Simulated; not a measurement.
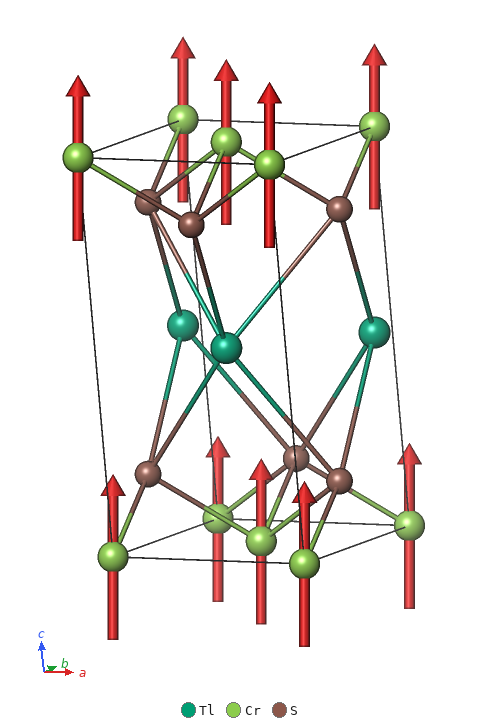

Ball-and-stick representation of a periodic structure, projected slightly off an axis. The lines enclose the cell (the run's own, in a reduced setting); boundary atoms appear with their images. Arrows are the site magnetic moments above 0.25 μB (those induced on non-metal atoms are left out); longer means larger, and red and blue are up and down (without spin-orbit coupling the axis itself is arbitrary).

This is the lowest state found for TlCrS₂. Results below were computed with DFT, PAW plane waves, r2SCAN; the settings were a plane-wave cutoff of 500 eV, k-points about 0.36 Å⁻¹ apart, Fermi-Dirac smearing of 0.1 eV, collinear spins.

Q: What is the magnetic arrangement?

A: Ferromagnetic (within this cell). Site moments: 2 Cr +2.7 μB. The net spin moment of the whole cell is 6.0 μB, including what lies between the atoms and on sites without an arrow.

The structure is a structure as deposited in the Crystallography Open Database; no relaxation was done. It was run through an electronic-structure code as a DFT input.

At this level of theory the cell isn't at rest (compressed, at 4 GPa), so its distances can differ from those at equilibrium, the more so the softer the solid, and its magnetic state may change on relaxation.

Cost: the run behind this (8 atoms in its input) needed 7.4 min of wall time on one thread (processor not recorded). The program was a development build.
